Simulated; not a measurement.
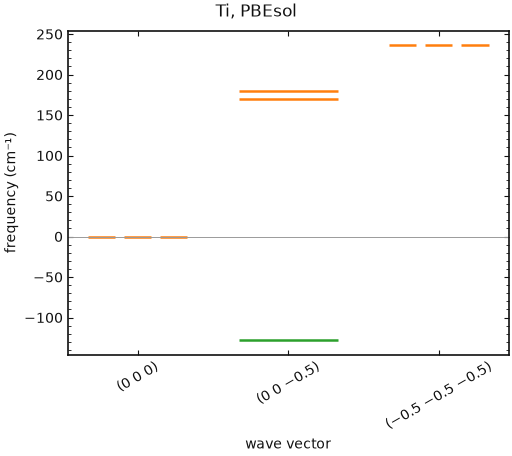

The figure shows the phonon frequencies at several wave vectors (in fractions of the reciprocal vectors of the given cell) for Ti, space group Im-3m (No. 229). Imaginary frequencies are drawn as negative.

Starting cell:
```
CELL_PARAMETERS angstrom
-1.59885 1.59885 1.59885
1.59885 -1.59885 1.59885
1.59885 1.59885 -1.59885
ATOMIC_POSITIONS crystal
Ti 0.00000 0.00000 0.00000
```

Method: harmonic phonon frequencies at the irreducible points of a q mesh with atoms at rest in the given cell, q in fractions of the reciprocal cell vectors, no long-range term at q = 0, imaginary frequencies are negative, the first points where there are many; plane waves with PAW datasets. Level: PBEsol, no spin polarisation.

wave cutoff 420 eV; k mesh 20×20×20; occupations Fermi–Dirac; smearing width 0.15 eV; volume relative to the relaxed cell 0.98; phonon method linear response; q mesh 2×2×2.

> What do the frequencies say about stability?

One mode is imaginary at (0 0 −0.5), the softest at 128.2i cm⁻¹, so the structure is dynamically unstable.

> Where does the highest mode lie?

The highest mode among the wave vectors computed lies at 236.2 cm⁻¹, at (−0.5 −0.5 −0.5).

Note: metal sensitive to the k mesh; vibrations at or below zero.

Cost: the PBEsol phonon run behind this took 25 s of wall time on one thread of AMD EPYC 9R45 (Zen 5), with a peak memory of 1.2 GiB. The command was `dft run input.yaml --threads 1 --pin off --max-ram 3072MiB --backend cpu --events-out ev --progress --plain --runs-dir out`. The host was shared with other jobs. The program was a development build.
